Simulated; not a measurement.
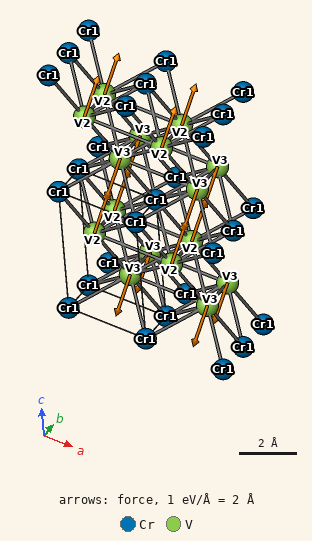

Starting geometry of crystalline V₂Cr (set up in I4/mmm) with the computed forces as orange arrows. Style: ball-and-stick. Shown: the cell of the calculation, repeated 2 × 2 × 2 with one cell outlined, slightly off an axis.

Case: 2 of 3 Cr sites taken by V, cell and atoms relaxed.

Computed with DFT PBE, scalar-relativistic, plane waves, PAW. Settings: plane-wave cutoff 420 eV; k-point mesh 16 × 16 × 16; occupations gaussian; smearing width 0.1 eV; collinear spin; cell and atoms relaxed; force threshold 0.015 eV/Å; at most 60 steps.

Is this structure relaxed? If not, where do the atoms go?

Answer. It isn't relaxed: the largest force vector, on V atoms, is 0.83 eV/Å. The atoms end up moving mostly along the starting forces (cosine between the two patterns 1.00). After 3 accepted moves (4 points after the start) the energy has fallen by 46.2 meV per cell of the calculation. The largest force component goes from 0.83 to 0.0043 eV/Å. Pressure: −1.30 GPa at the start and 0.08 GPa at the end. At 1 point the geometry stayed and the basis and grid were re-selected for the new cell (energy shift of 0.1 meV per cell of the calculation at most each time). The largest moves relative to the cell, 0.054 Å, are those of V2 and V3. V3 goes along [−1 −1 −2]. Cr stays in place. The drawn cell changes as follows: a = b 2.947 → 2.931 Å (−0.5 %), c 4.887 → 4.903 Å (+0.3 %), α 107.5° → 107.4°, β 107.5° → 107.4°; the volume changes by −0.5 %. Some distances before and after: V2–V3 2.947 → 2.855 Å, V2–V3 (another image) 2.552 → 2.612 Å, Cr1–V2 2.552 → 2.517 Å, V2–V2 2.947 → 2.931 Å. The space group stays I4/mmm (No. 139). The program noted that the starting moments weren't kept. Cost: 4.7 min on 1 thread of Arm Neoverse V2 (shared host), peak memory 0.84 GiB.
